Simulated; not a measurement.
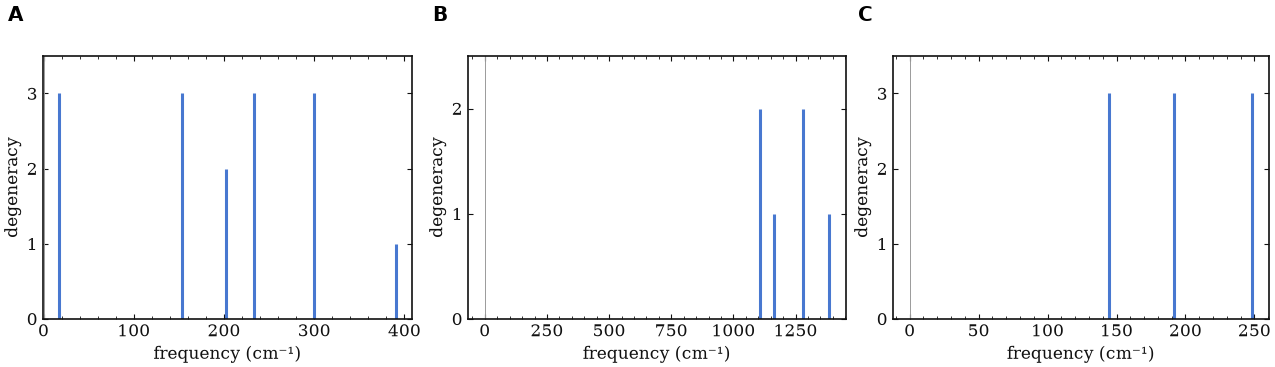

Each panel shows the zone-centre optical phonon frequencies (the three acoustic modes are left out) for one of these solids: Cu₃Pt, Pm-3m (No. 221), 12.0 Å³/atom; HfH₂, I4/mmm (No. 139), 8.3 Å³/atom; TiCo₂, Fd-3m (No. 227), 11.6 Å³/atom.

How it was computed, with an electronic-structure code: harmonic phonon frequencies at the zone centre with atoms at rest in the given cell, without the long-range term of polar modes, the three translations left out, imaginary frequencies are negative; plane waves with PAW datasets, Γ-centred k mesh. Level: LDA, no spin polarisation.

> Which panel belongs to which solid?

A is TiCo₂ (modes from 17.6 to 390.1 cm⁻¹); B is HfH₂ (modes from 1107.0 to 1383.8 cm⁻¹); C is Cu₃Pt (modes from 144.2 to 248.3 cm⁻¹).

For Cu₃Pt, limits of the calculation: metal sensitive to the k mesh.

For HfH₂, limits of the calculation: metal sensitive to the k mesh.

For TiCo₂, limits of the calculation: metal sensitive to the k mesh; no spin polarisation, a magnetic state may lie lower.

Time and hardware: 3 timed runs behind this (LDA phonon) took 3.2 to 7.2 min of wall time each, on 1 to 2 threads of various Arm Neoverse and Intel Xeon processors. The hosts were shared, so the times are rough. The program was a development build.
